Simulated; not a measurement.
SmZn

Input file:

```
crystal:
  lattice:
    - [3.622, 0.0, 0.0]
    - [0.0, 3.622, 0.0]
    - [0.0, 0.0, 3.622]
  atoms:
    - { symbol: Sm, position: [0.0, 0.0, 0.0], spin: 5.0 }
    - { symbol: Zn, position: [0.5, 0.5, 0.5] }
hamiltonian:
  xc: pbe
  pseudopotentials: { kind: paw }
magnetization:
  spin_polarized: true
kpoints:
  mp_grid: { grid: [7, 7, 7] }
scf:
  occupations: { method: fermi_dirac, width: 0.05 }
output:
  forces: true
  stress: true
  eigenvalues: true
  write_density: true
  write_potential: true
  elf: true
  volumetric_format: npy
```

Launched as:

```sh
dft run input.yaml --threads 2 --pin off --max-ram 5632MiB --backend cpu --events-out ev --progress --plain --runs-dir out
```

Below, planes, directions and counts refer to the conventional cell (a = 3.62 Å, b = 3.62 Å, c = 3.62 Å, α = 90.00°, β = 90.00°, γ = 90.00°).

Space group Pm-3m; computed pressure about 3 GPa in this cell; the SCF solution may not be the lowest one; no Hubbard U on the f states and no spin–orbit coupling; the program warned that an open shell was started evenly filled; spin-polarised.

All numbers below come from Kohn-Sham DFT of a periodic cell, PBE, built-in PAW.

The density is the valence pseudo-density of a PAW calculation; it isn't the true density close to the nuclei.

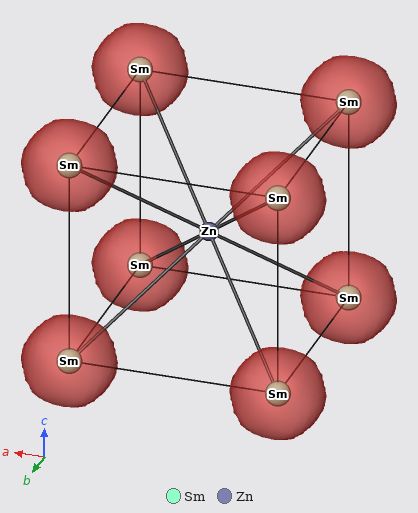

Figure 1. Isosurface of the magnetisation density (up minus down) at +0.5 e/Å³ (red), seen at an oblique angle. Sticks mark near contacts.

> Describe the spin distribution.

The largest spin moments sit on Sm: +5.6 μB in one cell of 2 atoms: parallel main moments, as the calculation's own cell holds one site of this kind. The cell of the calculation (2 atoms) carries 5.9 μB of net spin moment.

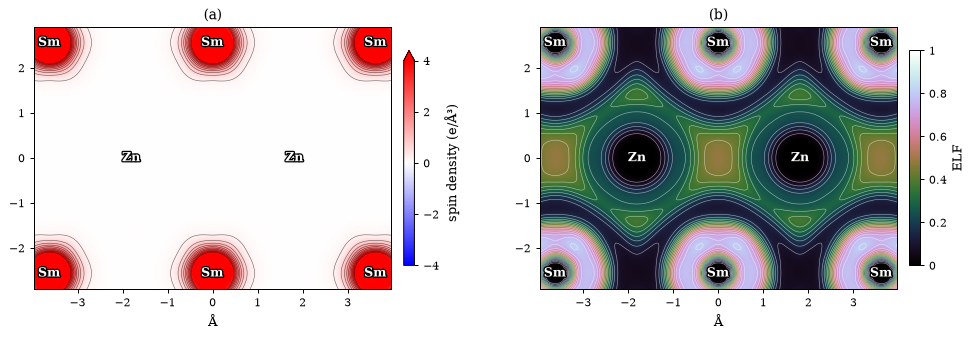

Figure 2. (a) magnetisation density (up minus down); (b) ELF on the (101) plane of the conventional cell.

> What do the fields say about this system?

- Atoms in the plane: Sm and Zn.
- Sm–Zn (3.14 Å): the ELF is about 0.15 at the midpoint; no shared electron pair shows on this line.
- The features right at Sm lie inside the PAW spheres, where the map follows smoothed inner orbitals and isn't to be read closely.

Timing: the PBE single point behind this (2 atoms in its input) took 5.8 s (wall time) on 2 threads of Arm Neoverse V1, with a peak memory of 0.33 GiB. The host was shared, so the time is rough. The program was a development build.
